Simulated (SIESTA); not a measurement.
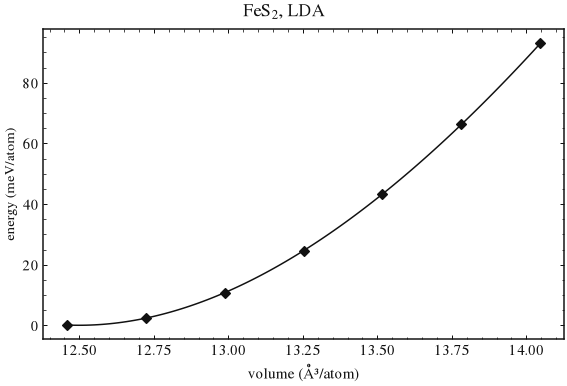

Plotted: energy against volume for FeS₂, space group Pa-3 (No. 205).

Starting cell:
```yaml
crystal:
  lattice:
    - [5.41780, 0.00000, 0.00000]
    - [0.00000, 5.41780, 0.00000]
    - [0.00000, 0.00000, 5.41780]
  atoms:
    - { symbol: Fe, position: [0.00000, 0.50000, 0.50000] }
    - { symbol: Fe, position: [0.50000, 0.50000, 0.00000] }
    - { symbol: Fe, position: [0.50000, 0.00000, 0.50000] }
    - { symbol: Fe, position: [0.00000, 0.00000, 0.00000] }
    - { symbol: S, position: [0.38482, 0.11518, 0.88482] }
    - { symbol: S, position: [0.11518, 0.88482, 0.38482] }
    - { symbol: S, position: [0.88482, 0.38482, 0.11518] }
    - { symbol: S, position: [0.61518, 0.61518, 0.61518] }
    - { symbol: S, position: [0.61518, 0.88482, 0.11518] }
    - { symbol: S, position: [0.88482, 0.11518, 0.61518] }
    - { symbol: S, position: [0.11518, 0.61518, 0.88482] }
    - { symbol: S, position: [0.38482, 0.38482, 0.38482] }
```

Computed with SIESTA 5.4.2: DFT in numerical atomic orbitals with pseudopotentials, collinear spins; energies at scaled volumes of the given cell, shape and fractions fixed, counted from the fit's minimum, third-order Birch-Murnaghan fit. Level: LDA, collinear spin.

- k mesh: 4×4×4
- occupations: Fermi–Dirac
- smearing width: 0.05 eV
- potentials: PseudoDojo 0.4 standard, converted to PSML, two zetas on semicore shells
- program settings: basis DZP, mesh cutoff 800 Ry

This calculation gives: equilibrium volume 12.50 Å³/atom and bulk modulus 194 GPa.

Now the level changes from LDA to PBE. The second calculation uses k mesh 5×5×5. How do these quantities change?

The equilibrium volume rises from 12.50 to 13.35 Å³/atom (+6.8 %) and the bulk modulus falls from 194 to 156 GPa (−20 %). As usual, the local density approximation binds more tightly than this gradient-corrected functional.

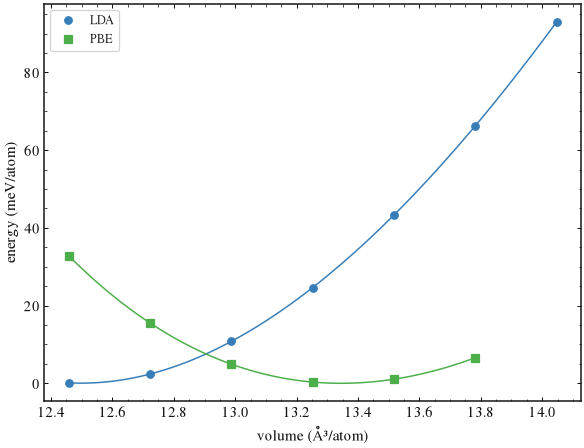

The two results together.

For LDA, limits of the calculation: the fit and the printed pressures may not fully agree, or the minimum may lie near the end of the range; mulliken charges mean little with such far-reaching orbitals; short basis over semicore shells; the atomic fractions, and in a volume scan the shape, are frozen while scaling, which makes layered, chain and framework solids too stiff.

For PBE, limits of the calculation: mulliken charges mean little with such far-reaching orbitals; short basis over semicore shells; the atomic fractions, and in a volume scan the shape, are frozen while scaling, which makes layered, chain and framework solids too stiff.

V0 and the bulk modulus come from third-order Birch–Murnaghan fits.

Wall time of the runs with 12 atoms in the input: LDA single point (7 runs), 4.9 to 6.1 min each; PBE single point (6 runs), 5.7 to 11 min each; LDA equation of state, 40 min; PBE equation of state, 41 min. They ran on one thread of Intel Xeon 6975P-C (Granite Rapids). The times give a sense of scale, and aren't a controlled comparison. The hosts were shared with other jobs, which can slow a run.
